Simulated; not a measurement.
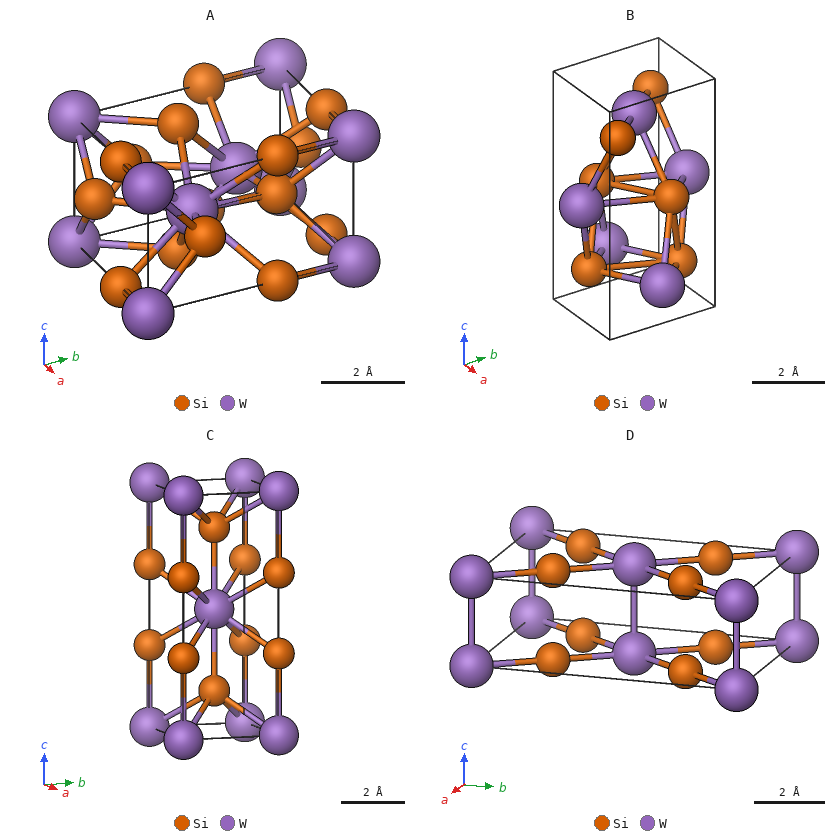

Four structures of Si2W, each relaxed to rest (conventional cells in solid outline, small ones repeated, each panel with its own scale). Method: DFT PBE, scalar-relativistic, plane waves, PAW, without spin polarisation.

**What are the structures shown?**

A: 9 atoms a cell on a primitive hexagonal lattice, P-62m; B: 9 atoms a cell on a primitive hexagonal lattice, P6_222; C: 6 atoms a cell on a body-centred tetragonal lattice, I4/mmm; D: 6 atoms a cell on a base-centred orthorhombic lattice, Cmmm.

**Which of these is lowest in energy, and how far above it do the others lie?**

C, then B (+68 meV/atom), A (+458 meV/atom) and D (+1118 meV/atom), energies at zero smearing.

**Collect the results in a table.**

| panel | structure | E − E(lowest) (meV/atom) | volume (Å³/atom) | gap (eV) |
| --- | --- | --- | --- | --- |
| C | I4/mmm | 0 | 13.7 | metal |
| B | P6_222 | 68 | 13.6 | 0.01 |
| A | P-62m | 458 | 14.9 | metal |
| D | Cmmm | 1118 | 19.8 | metal |

Some of these may be structure types tried for this composition rather than known phases, and the most stable form need not be among them. Gaps are taken on the k-mesh or band path of each run.

Wall-clock times: PBE cell relaxation (2 runs, 3 to 9 atoms), 37 to 92 s each on one thread; PBE single point (2 runs, 9 to 15 atoms), 20 s to 2.7 min each on 1 to 4 threads. They ran on various AMD EPYC, Arm Neoverse and Intel Xeon processors. The times give a sense of scale, and aren't a controlled comparison. The hosts were shared with other jobs. The program was a development build.
